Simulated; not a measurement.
Consider Ti2SnC.

```cif
data_structure
_symmetry_space_group_name_H-M 'P 1'
_symmetry_Int_Tables_number 1
_cell_length_a 3.1702
_cell_length_b 3.1702
_cell_length_c 13.6952
_cell_angle_alpha 90.000
_cell_angle_beta 90.000
_cell_angle_gamma 120.000
_cell_volume 119.20
loop_
_atom_site_label
_atom_site_type_symbol
_atom_site_fract_x
_atom_site_fract_y
_atom_site_fract_z
_atom_site_occupancy
Sn1 Sn 0.66667 0.33333 0.25000 1
Sn2 Sn 0.33333 0.66667 0.75000 1
Ti1 Ti 0.66667 0.33333 0.91866 1
Ti2 Ti 0.66667 0.33333 0.58134 1
Ti3 Ti 0.33333 0.66667 0.41866 1
Ti4 Ti 0.33333 0.66667 0.08134 1
C1 C 0.00000 0.00000 0.50000 1
C2 C 0.00000 0.00000 0.00000 1
```

Space group P6₃/mmc; a cell that goes back to a database of computed crystals (as listed there, or changed since), not necessarily the ambient phase.

Computed with an electronic-structure code, Kohn-Sham DFT of a periodic cell, r2SCAN, built-in PAW.

**What will maps of the valence pseudo-density and electron localisation function show?**

Ti–C (2.14 Å): the density is about 0.52 e/Å³ at the midpoint; the ELF peaks at about 0.80 in the valence shell of C, 0.7 Å from its nucleus, and is about 0.25 at the midpoint.
Ti–Ti (2.88 Å): the density is about 0.22 e/Å³ at the midpoint; the ELF is about 0.20 at the midpoint; no shared electron pair shows on this line.
Ti–Sn (2.95 Å): ρ at the midpoint is about 0.23 e/Å³; the ELF reaches about 0.50 near the midpoint.

**Does the calculation make it a metal, or give it a gap?**

It is metallic or semimetallic at this level of theory: no gap opens.

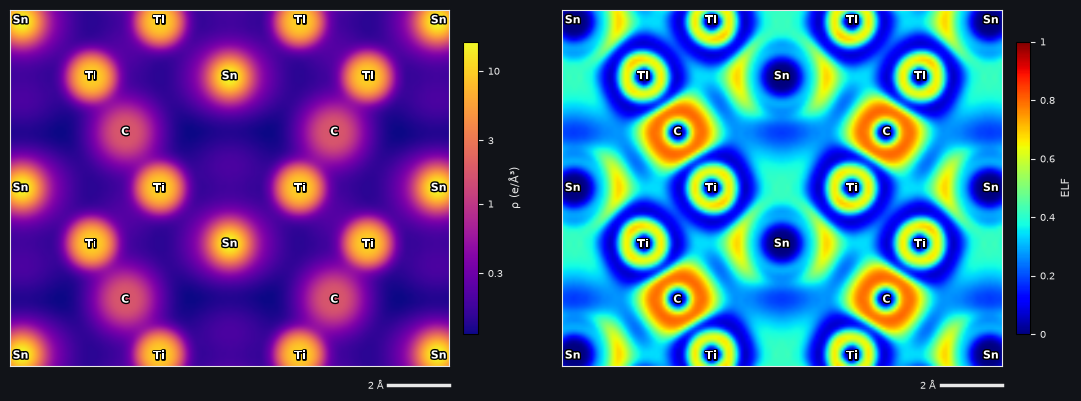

Computed valence pseudo-density and electron localisation function on the (110) plane of the conventional cell, in this order. 

The density is the valence pseudo-density of a PAW calculation; it isn't the true density close to the nuclei.

Timing: the r2SCAN band structure behind this (8 atoms in its input) needed 34 s (wall time) on 4 threads of Intel Xeon at 2.5 GHz (Skylake/Cascade Lake), with a peak memory of 1.1 GiB. Command: `dft run input.yaml --threads 4 --pin off --max-ram 11264MiB --backend cpu --events-out ev --progress --plain --runs-dir out`. The host was shared, and the program was a development build.
